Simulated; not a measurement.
**Geometry relaxation, with input and output: Zn$_{8}$S$_{7}$ (charge +1) (part 3 of 3)**

The same run, continued: Zn$_{8}$S$_{7}$ (defect cell, 15 atoms in the cell, total charge +1); DFT PBE, scalar-relativistic, plane waves, PAW, spin-polarised; cutoff 420 eV, 2×2×2 k-mesh, Gaussian smearing of 0.01 eV, collinear spins. The structure derives from a Materials Project entry. It belongs to a series of runs on one base structure; here: S vacancy (site b), charge +1, atoms relaxed at the host's cell.

Geometry of the input (Å; fractional positions):
```
0.0000  0.0000  6.3046
-3.8441  -6.6581  0.0000
7.6881  -0.0000  0.0000
Zn 0.1075  0.1667  0.8333
Zn -0.0170  0.1719  0.3360
Zn -0.0170  0.6640  0.8281
Zn -0.0170  0.6640  0.3360
Zn 0.4980  0.3312  0.1623
Zn 0.4980  0.3312  0.6688
Zn 0.4930  0.8333  0.1667
Zn 0.4980  0.8377  0.6688
S  0.3650  0.1681  0.3341
S  0.3650  0.6659  0.8319
S  0.3650  0.6659  0.3341
S  0.8736  0.3258  0.1516
S  0.8736  0.3258  0.6742
S  0.8660  0.8333  0.1667
S  0.8736  0.8484  0.6742
```

## Trajectory as extended XYZ, continued
```
15
Lattice="0.0000 0.0000 6.3046 -3.8441 -6.6581 0.0000 7.6881 -0.0000 0.0000" Properties=species:S:1:pos:R:3:forces:R:3 step=3 energy=-32881.75222
Zn    5.7661   -1.1097    0.2819    0.0000   0.0000  -0.5317
Zn    1.9220   -1.1134   -0.0909    0.0000   0.0100   0.0934
Zn    3.8408   -4.4369   -0.0909    0.0087  -0.0050   0.0934
Zn    0.0032   -4.4369   -0.0909   -0.0087  -0.0050   0.0934
Zn    0.1395   -2.2999    3.2155    0.1612  -0.0930   0.0472
Zn    3.7046   -2.2999    3.2155   -0.1612  -0.0930   0.0472
Zn   -1.9220   -5.5484    3.1490    0.0000   0.0000   0.0193
Zn    1.9220   -5.3874    3.2155    0.0000   0.1861   0.0472
S     1.9220   -1.1037    2.3103    0.0000   0.0911  -0.0440
S     3.8492   -4.4417    2.3103    0.0789  -0.0455  -0.0440
S    -0.0052   -4.4417    2.3103   -0.0789  -0.0455  -0.0440
S    -0.0536   -2.1884    5.5200    0.0964  -0.0556   0.0495
S     3.8977   -2.1884    5.5200   -0.0964  -0.0556   0.0495
S    -1.9220   -5.5484    5.4745    0.0000   0.0000   0.0739
S     1.9220   -5.6103    5.5200    0.0000   0.1113   0.0495
15
Lattice="0.0000 0.0000 6.3046 -3.8441 -6.6581 0.0000 7.6881 -0.0000 0.0000" Properties=species:S:1:pos:R:3:forces:R:3 step=4 energy=-32881.86366
Zn    5.7661   -1.1097    0.0871    0.0000   0.0000  -0.2883
Zn    1.9220   -1.1093   -0.0563    0.0000   0.0445   0.0454
Zn    3.8444   -4.4389   -0.0563    0.0386  -0.0223   0.0454
Zn   -0.0003   -4.4389   -0.0563   -0.0386  -0.0223   0.0454
Zn    0.1907   -2.3295    3.2203    0.0126  -0.0072  -0.0060
Zn    3.6534   -2.3295    3.2203   -0.0126  -0.0072  -0.0060
Zn   -1.9220   -5.5484    3.1840    0.0000   0.0000   0.1146
Zn    1.9220   -5.3282    3.2203    0.0000   0.0145  -0.0060
S     1.9220   -1.0824    2.3162    0.0000  -0.0328   0.0213
S     3.8677   -4.4524    2.3162   -0.0284   0.0164   0.0213
S    -0.0236   -4.4524    2.3162    0.0284   0.0164   0.0213
S    -0.0098   -2.2137    5.5141   -0.0541   0.0312   0.0258
S     3.8538   -2.2137    5.5141    0.0541   0.0312   0.0258
S    -1.9220   -5.5484    5.5158    0.0000   0.0000  -0.0857
S     1.9220   -5.5597    5.5141    0.0000  -0.0625   0.0258
15
Lattice="0.0000 0.0000 6.3046 -3.8441 -6.6581 0.0000 7.6881 -0.0000 0.0000" Properties=species:S:1:pos:R:3:forces:R:3 step=5 energy=-32881.90503
Zn    5.7661   -1.1097   -0.1129    0.0000   0.0000  -0.1137
Zn    1.9220   -1.0953   -0.0256    0.0000   0.0163   0.0375
Zn    3.8565   -4.4459   -0.0256    0.0141  -0.0081   0.0375
Zn   -0.0124   -4.4459   -0.0256   -0.0141  -0.0081   0.0375
Zn    0.1919   -2.3302    3.2244   -0.0624   0.0360  -0.0485
Zn    3.6522   -2.3302    3.2244    0.0624   0.0360  -0.0485
Zn   -1.9220   -5.5484    3.2068    0.0000   0.0000   0.0155
Zn    1.9220   -5.3268    3.2244    0.0000  -0.0721  -0.0485
S     1.9220   -1.0813    2.3337    0.0000  -0.0086   0.0138
S     3.8686   -4.4529    2.3337   -0.0074   0.0043   0.0138
S    -0.0246   -4.4529    2.3337    0.0074   0.0043   0.0138
S     0.0105   -2.2254    5.5178   -0.0230   0.0133   0.0356
S     3.8336   -2.2254    5.5178    0.0230   0.0133   0.0356
S    -1.9220   -5.5484    5.5250    0.0000   0.0000  -0.0165
S     1.9220   -5.5364    5.5178    0.0000  -0.0266   0.0356
15
Lattice="0.0000 0.0000 6.3046 -3.8441 -6.6581 0.0000 7.6881 -0.0000 0.0000" Properties=species:S:1:pos:R:3:forces:R:3 step=6 energy=-32881.93220
Zn    5.7661   -1.1097   -0.2630    0.0000   0.0000  -0.1208
Zn    1.9220   -1.0850    0.0040    0.0000   0.0021  -0.0083
Zn    3.8654   -4.4511    0.0040    0.0018  -0.0010  -0.0083
Zn   -0.0214   -4.4511    0.0040   -0.0018  -0.0010  -0.0083
Zn    0.1667   -2.3156    3.2148   -0.0731   0.0422   0.0016
Zn    3.6774   -2.3156    3.2148    0.0731   0.0422   0.0016
Zn   -1.9220   -5.5484    3.2185    0.0000   0.0000  -0.0009
Zn    1.9220   -5.3560    3.2148    0.0000  -0.0844   0.0016
S     1.9220   -1.0811    2.3512    0.0000  -0.0054   0.0062
S     3.8688   -4.4530    2.3512   -0.0047   0.0027   0.0062
S    -0.0248   -4.4530    2.3512    0.0047   0.0027   0.0062
S     0.0228   -2.2325    5.5232   -0.0052   0.0030   0.0404
S     3.8213   -2.2325    5.5232    0.0052   0.0030   0.0404
S    -1.9220   -5.5484    5.5348    0.0000   0.0000   0.0018
S     1.9220   -5.5221    5.5232    0.0000  -0.0060   0.0404
15
Lattice="0.0000 0.0000 6.3046 -3.8441 -6.6581 0.0000 7.6881 -0.0000 0.0000" Properties=species:S:1:pos:R:3:forces:R:3 step=7 energy=-32881.96001
Zn    5.7661   -1.1097   -0.4581    0.0000   0.0000  -0.0894
Zn    1.9220   -1.0715    0.0336    0.0000  -0.0027  -0.0304
Zn    3.8772   -4.4579    0.0336   -0.0023   0.0013  -0.0304
Zn   -0.0331   -4.4579    0.0336    0.0023   0.0013  -0.0304
Zn    0.1233   -2.2906    3.2120    0.0102  -0.0059   0.0622
Zn    3.7208   -2.2906    3.2120   -0.0102  -0.0059   0.0622
Zn   -1.9220   -5.5484    3.2226    0.0000   0.0000  -0.0360
Zn    1.9220   -5.4060    3.2120    0.0000   0.0118   0.0622
S     1.9220   -1.0874    2.3712    0.0000   0.0358  -0.0009
S     3.8634   -4.4499    2.3712    0.0310  -0.0179  -0.0009
S    -0.0193   -4.4499    2.3712   -0.0310  -0.0179  -0.0009
S     0.0371   -2.2408    5.5387   -0.0260   0.0150  -0.0004
S     3.8070   -2.2408    5.5387    0.0260   0.0150  -0.0004
S    -1.9220   -5.5484    5.5391    0.0000   0.0000   0.0337
S     1.9220   -5.5056    5.5387    0.0000  -0.0300  -0.0004
15
Lattice="0.0000 0.0000 6.3046 -3.8441 -6.6581 0.0000 7.6881 -0.0000 0.0000" Properties=species:S:1:pos:R:3:forces:R:3 step=8 energy=-32881.96643
Zn    5.7661   -1.1097   -0.5383    0.0000   0.0000  -0.0376
Zn    1.9220   -1.0691    0.0333    0.0000  -0.0025   0.0110
Zn    3.8792   -4.4590    0.0333   -0.0021   0.0012   0.0110
Zn   -0.0351   -4.4590    0.0333    0.0021   0.0012   0.0110
Zn    0.1344   -2.2970    3.2280   -0.0125   0.0072   0.0053
Zn    3.7097   -2.2970    3.2280    0.0125   0.0072   0.0053
Zn   -1.9220   -5.5484    3.2224    0.0000   0.0000  -0.0352
Zn    1.9220   -5.3933    3.2280    0.0000  -0.0144   0.0053
S     1.9220   -1.0872    2.3731    0.0000   0.0227   0.0066
S     3.8636   -4.4500    2.3731    0.0196  -0.0113   0.0066
S    -0.0195   -4.4500    2.3731   -0.0196  -0.0113   0.0066
S     0.0363   -2.2403    5.5474    0.0402  -0.0232  -0.0050
S     3.8078   -2.2403    5.5474   -0.0402  -0.0232  -0.0050
S    -1.9220   -5.5484    5.5406    0.0000   0.0000   0.0194
S     1.9220   -5.5066    5.5474    0.0000   0.0464  -0.0050
15
Lattice="0.0000 0.0000 6.3046 -3.8441 -6.6581 0.0000 7.6881 -0.0000 0.0000" Properties=species:S:1:pos:R:3:forces:R:3 step=9 energy=-32881.96265 accepted=F
Zn    5.7661   -1.1097   -0.7329    0.0000   0.0000   0.0540
Zn    1.9220   -1.0600    0.0589    0.0000  -0.0209  -0.0514
Zn    3.8871   -4.4636    0.0589   -0.0181   0.0104  -0.0514
Zn   -0.0430   -4.4636    0.0589    0.0181   0.0104  -0.0514
Zn    0.1188   -2.2880    3.2330    0.0759  -0.0438   0.0706
Zn    3.7252   -2.2880    3.2330   -0.0759  -0.0438   0.0706
Zn   -1.9220   -5.5484    3.2303    0.0000   0.0000   0.0133
Zn    1.9220   -5.4112    3.2330    0.0000   0.0876   0.0706
S     1.9220   -1.0849    2.3903    0.0000   0.0027  -0.0142
S     3.8656   -4.4512    2.3903    0.0024  -0.0014  -0.0142
S    -0.0215   -4.4512    2.3903   -0.0024  -0.0014  -0.0142
S     0.0491   -2.2477    5.5577   -0.0241   0.0139  -0.0264
S     3.7950   -2.2477    5.5577    0.0241   0.0139  -0.0264
S    -1.9220   -5.5484    5.5529    0.0000   0.0000  -0.0030
S     1.9220   -5.4918    5.5577    0.0000  -0.0278  -0.0264
15
Lattice="0.0000 0.0000 6.3046 -3.8441 -6.6581 0.0000 7.6881 -0.0000 0.0000" Properties=species:S:1:pos:R:3:forces:R:3 step=10 energy=-32881.96953
Zn    5.7661   -1.1097   -0.6356    0.0000   0.0000  -0.0090
Zn    1.9220   -1.0655    0.0433    0.0000   0.0001  -0.0010
Zn    3.8823   -4.4608    0.0433    0.0001  -0.0001  -0.0010
Zn   -0.0382   -4.4608    0.0433   -0.0001  -0.0001  -0.0010
Zn    0.1374   -2.2987    3.2368   -0.0017   0.0010  -0.0058
Zn    3.7067   -2.2987    3.2368    0.0017   0.0010  -0.0058
Zn   -1.9220   -5.5484    3.2215    0.0000   0.0000   0.0289
Zn    1.9220   -5.3898    3.2368    0.0000  -0.0019  -0.0058
S     1.9220   -1.0841    2.3802    0.0000  -0.0157  -0.0044
S     3.8662   -4.4516    2.3802   -0.0136   0.0078  -0.0044
S    -0.0222   -4.4516    2.3802    0.0136   0.0078  -0.0044
S     0.0439   -2.2447    5.5523    0.0041  -0.0024   0.0086
S     3.8002   -2.2447    5.5523   -0.0041  -0.0024   0.0086
S    -1.9220   -5.5484    5.5464    0.0000   0.0000  -0.0117
S     1.9220   -5.4977    5.5523    0.0000   0.0047   0.0086
15
Lattice="0.0000 0.0000 6.3046 -3.8441 -6.6581 0.0000 7.6881 -0.0000 0.0000" Properties=species:S:1:pos:R:3:forces:R:3 step=11 energy=-32881.96970
Zn    5.7661   -1.1097   -0.6593    0.0000   0.0000  -0.0005
Zn    1.9220   -1.0643    0.0449    0.0000  -0.0046  -0.0019
Zn    3.8834   -4.4615    0.0449   -0.0040   0.0023  -0.0019
Zn   -0.0393   -4.4615    0.0449    0.0040   0.0023  -0.0019
Zn    0.1371   -2.2985    3.2387    0.0037  -0.0021   0.0014
Zn    3.7069   -2.2985    3.2387   -0.0037  -0.0021   0.0014
Zn   -1.9220   -5.5484    3.2238    0.0000   0.0000   0.0067
Zn    1.9220   -5.3901    3.2387    0.0000   0.0042   0.0014
S     1.9220   -1.0856    2.3809    0.0000   0.0058   0.0033
S     3.8649   -4.4508    2.3809    0.0050  -0.0029   0.0033
S    -0.0208   -4.4508    2.3809   -0.0050  -0.0029   0.0033
S     0.0452   -2.2455    5.5550   -0.0029   0.0016  -0.0036
S     3.7989   -2.2455    5.5550    0.0029   0.0016  -0.0036
S    -1.9220   -5.5484    5.5468    0.0000   0.0000  -0.0038
S     1.9220   -5.4962    5.5550    0.0000  -0.0033  -0.0036
```

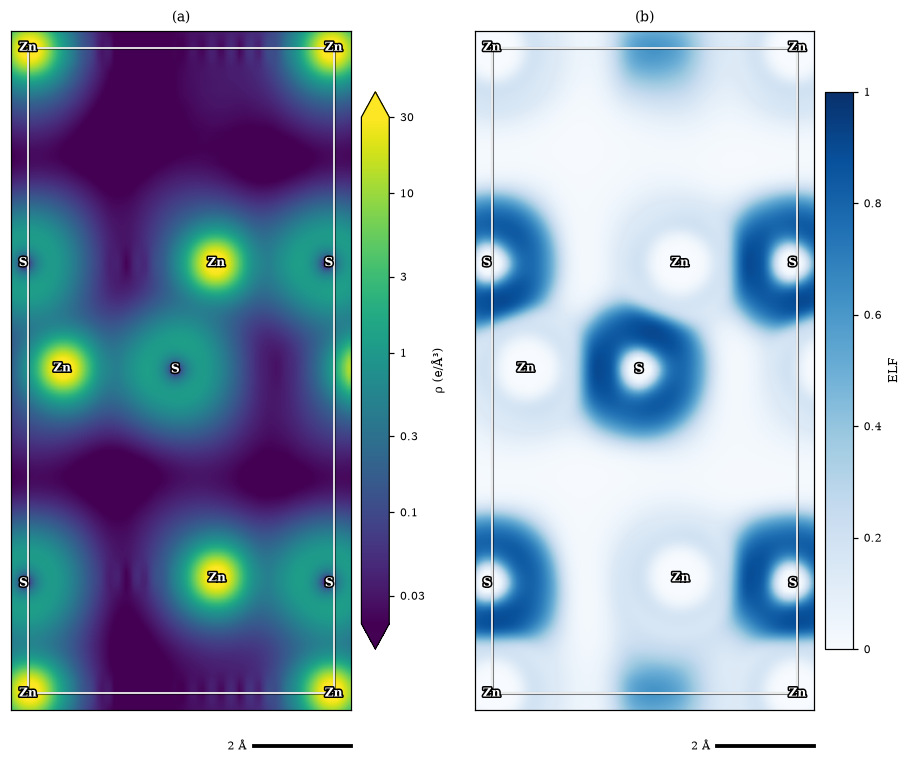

(a) valence electron density; (b) ELF on the (011) plane of the calculation cell. Atoms in the plane: Zn and S. Zn–S (2.27 Å): the density is about 0.57 e/Å³ at the midpoint; the ELF is about 0.60 at the midpoint (a polar contact without a shared pair, in a metal). Zn–S (2.32 Å): the density is about 0.53 e/Å³ at the midpoint; the ELF is about 0.55 at the midpoint; a polar contact without a shared pair, in a metal. Away from the nuclei the density in this plane falls to 0.007 e/Å³ at its lowest. In a PAW calculation such maps are meaningful between the atoms, not at the nuclei.

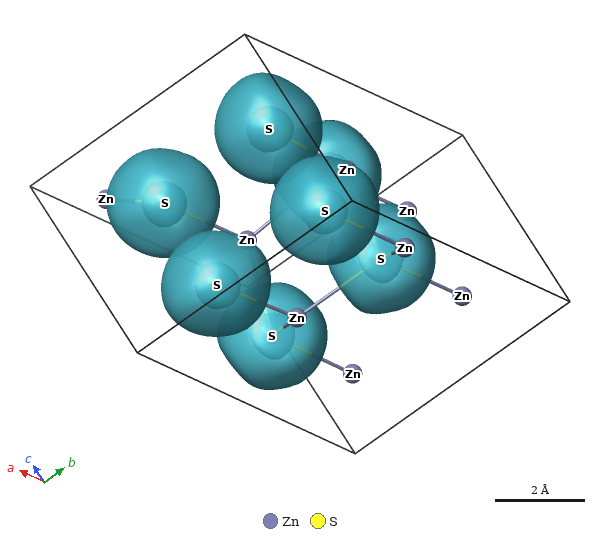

Isosurface of the electron localisation function at 0.65 (cyan), seen at an oblique angle. Core shells and regions of very low density are left out. Sticks mark near contacts. The outline is the calculation cell. Values along some short contacts: Zn–S (2.27 Å): the ELF is about 0.60 at the midpoint. Zn–S (2.32 Å): the ELF is about 0.55 at the midpoint; a polar contact without a shared pair, in a metal.

## Results in brief

```json
{"quantity": "outcome", "value": "converged"}
{"quantity": "electrons treated", "value": "137"}
{"quantity": "free energy", "value": "−32881.9697 eV"}
{"quantity": "Fermi energy", "value": "6.722 eV"}
{"quantity": "gap on the k-point mesh", "value": "none (metallic)"}
{"quantity": "net moment of the cell", "value": "0.50 μB"}
{"quantity": "integrated absolute moment", "value": "0.52 μB"}
{"quantity": "final volume", "value": "322.73 Å³"}
{"quantity": "largest force (length of the vector) at the end", "value": "0.007 eV/Å"}
{"quantity": "hardware", "value": "4 threads of Arm Neoverse V2, 24 GiB of memory available, shared host"}
{"quantity": "wall time", "value": "52 s (CPU time 3.4 min)"}
{"quantity": "peak memory", "value": "0.94 GiB"}
```

## Notes

The cell is charged and computed with a neutralising background, so its energy and pressure depend on the cell and aren't those of a real crystal. The k-point mesh may be coarse for a cell of this size, so the results may not be converged.
